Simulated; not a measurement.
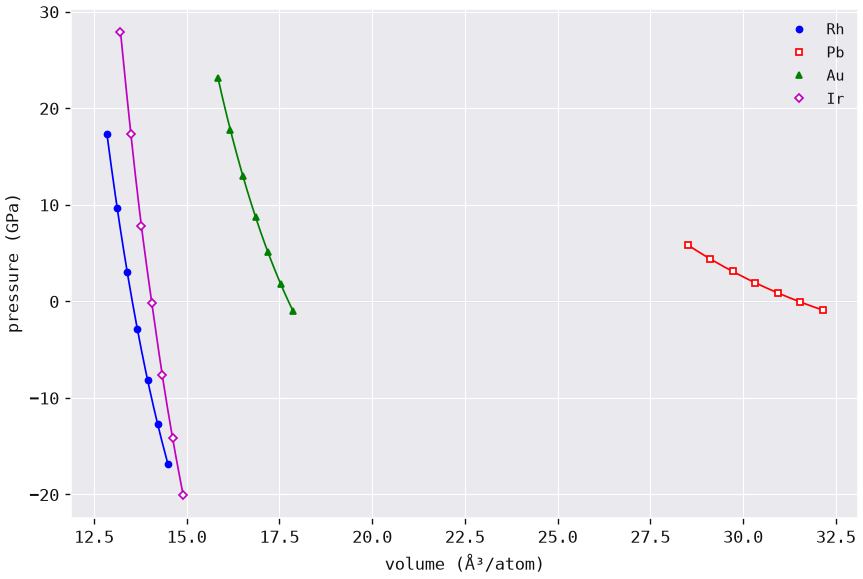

The picture above shows the pressure against volume, with one curve for each element, for Au, Ir, Pb and Rh (all in space group Fm-3m (No. 225)).

Calculation: plane-wave DFT, no spin polarisation; energies at scaled volumes of the given cell, shape and fractions fixed, counted from the fit's minimum, third-order Birch-Murnaghan fit. Level: PBE0.

- occupations: Fermi–Dirac
- smearing width: 0.05 eV
- potentials: built-in PAW
- wave cutoff: 420 eV
- density cutoff: 1680 eV

Settings that differ: Rh: k mesh 8×8×8; Pb: k mesh 6×6×6; Au: k mesh 6×6×6; Ir: k mesh 8×8×8.

> Order the curves by fitted equilibrium volume, smallest first.

Rh 13.532, Ir 14.062, Au 17.746, Pb 31.498 Å³/atom.

> Order the curves by fitted bulk modulus, smallest first.

Pb 46.6, Au 146.1, Rh 293.1, Ir 392.4 GPa.

Keep in mind: coarse k mesh; spin-orbit coupling left out, heavy elements (Pb, Au).

Run times: 4 timed runs behind this (PBE0 equation of state) took 1.8 to 2.3 min of wall time each, on 2 threads of AMD EPYC 7R13 (Zen 3). The hosts were shared, and the program was a development build.
